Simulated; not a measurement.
## Electronic structure of TaN in real space

```xyz
8
Lattice="4.4226 0.0000 0.0000 0.0000 4.4226 0.0000 0.0000 0.0000 4.4226" Properties=species:S:1:pos:R:3 pbc="T T T"
Ta    2.2113    0.0000    0.0000
Ta    0.0000    2.2113    0.0000
Ta    0.0000    0.0000    2.2113
Ta    2.2113    2.2113    2.2113
N     0.0000    0.0000    0.0000
N     2.2113    2.2113    0.0000
N     2.2113    0.0000    2.2113
N     0.0000    2.2113    2.2113
```

Space group Fm-3m; a cell that goes back to a database of computed crystals (as listed there, or changed since), not necessarily the ambient phase; computed pressure about −9 GPa in this cell.

Theory: Kohn-Sham DFT of a periodic cell, r2SCAN0 form with a typed share of exact exchange, built-in PAW.

The density is the valence pseudo-density of a PAW calculation; it isn't the true density close to the nuclei.

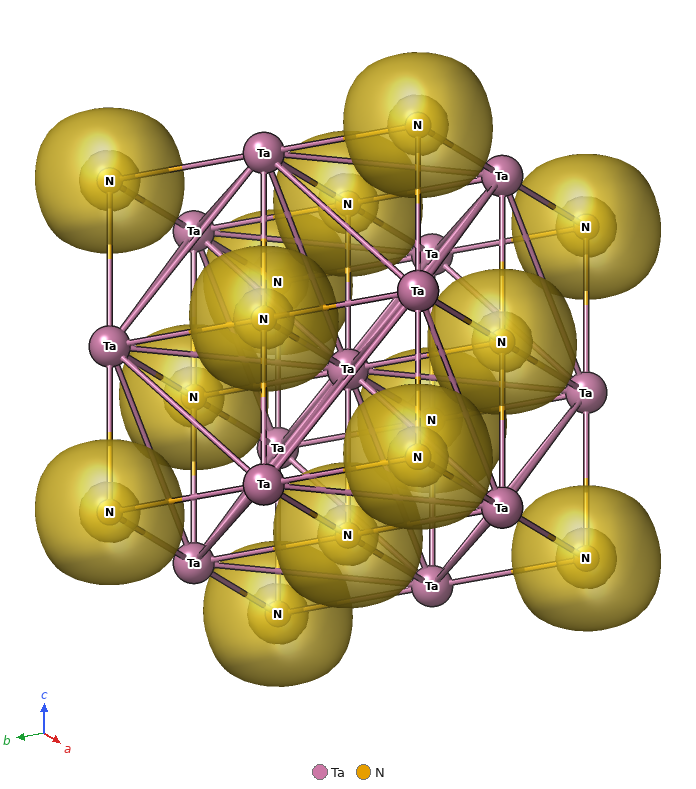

Figure 1. Isosurface of the electron localisation function at 0.6 (yellow), seen at an oblique angle. Core shells and regions of very low density are left out. Sticks mark near contacts.

### Describe the localisation domains.

At this value the surface marks out four regions wrapped around N (the valence shell of each), counted in one cell of 8 atoms. Any copies at cell faces, edges or corners count once.


Ta–N (2.21 Å): the ELF peaks at about 0.80 in the valence shell of N, 0.7 Å from its nucleus, and is about 0.15 at the midpoint: no localised pair shows between them. Ta–Ta (3.13 Å): the ELF is about 0.20 at the midpoint; no shared electron pair shows on this line.

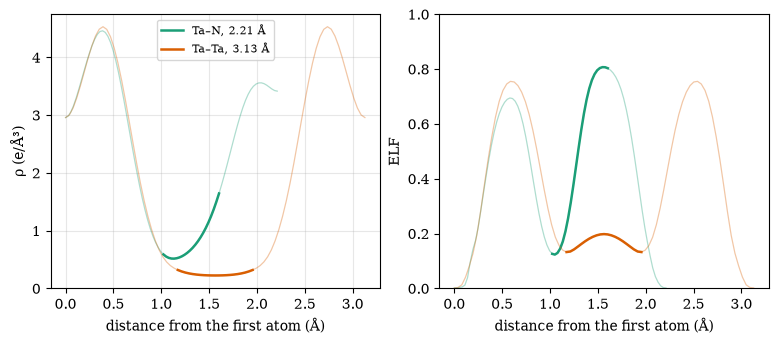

Figure 2. Valence pseudo-density and ELF along straight lines between neighbouring atoms. Thin, pale parts lie inside the atomic spheres.

### Compare the contacts.

Ta–N (2.21 Å): ρ at the midpoint is about 0.52 e/Å³; the ELF peaks at about 0.80 in the valence shell of N, 0.7 Å from its nucleus, and is about 0.15 at the midpoint: no shared electron pair shows on this line.
Ta–Ta (3.13 Å): the density is about 0.23 e/Å³ at the midpoint; the ELF is about 0.20 at the midpoint: no shared electron pair shows on this line.

### Metal or insulator at this level of theory?

It has no gap at the Fermi level in this calculation; for some compounds with open d or f shells that is a failure of the functional, or of the magnetic order tried, and not a property.

Time and hardware: the run behind this (2 atoms in its input) took 88 s of wall time on 2 threads of AMD EPYC 7571, with a peak memory of 0.93 GiB. Command: `dft run input.yaml --threads 2 --pin off --max-ram 5632MiB --backend cpu --events-out ev --progress --plain --runs-dir out`. The host was shared with other jobs. The program was a development build.
